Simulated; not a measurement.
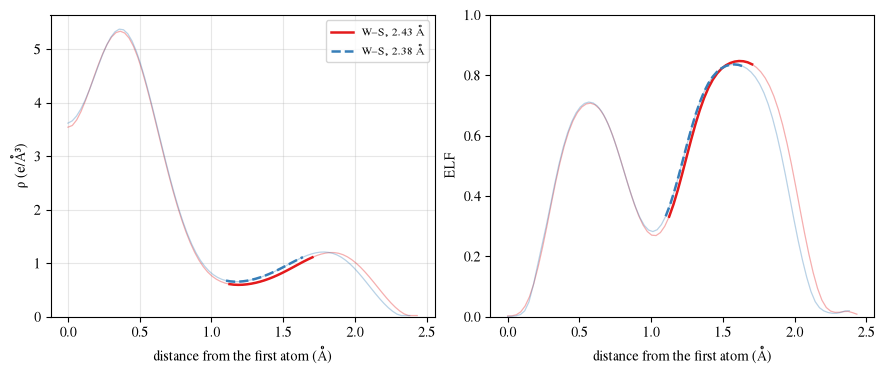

W$_{14}$S$_{27}$ (cell with a defect). Valence electron density and electron localisation function along straight lines between neighbouring atoms. Thin, pale parts lie inside the atomic spheres.

Level of theory: DFT PBE+D3(BJ), scalar-relativistic, plane waves, PAW.

In a PAW calculation such maps are meaningful between the atoms, not at the nuclei.

### What can be read from the curves?

W–S (2.43 Å): the density is about 0.6 e/Å³ at the midpoint; the ELF peaks at about 0.85 in the valence shell of S, 0.8 Å from its nucleus, and is about 0.45 at the midpoint.
W–S (2.38 Å): ρ is about 0.65 e/Å³ halfway; the ELF peaks at about 0.85 in the valence shell of S, 0.8 Å from its nucleus, and is about 0.45 at the midpoint.

The PBE+D3(BJ) relaxation behind this (41 atoms in its input) took 89 s of wall time on 4 threads of Arm Neoverse V2, with a peak memory of 3 GiB. The host was shared with other jobs. The program was a development build.
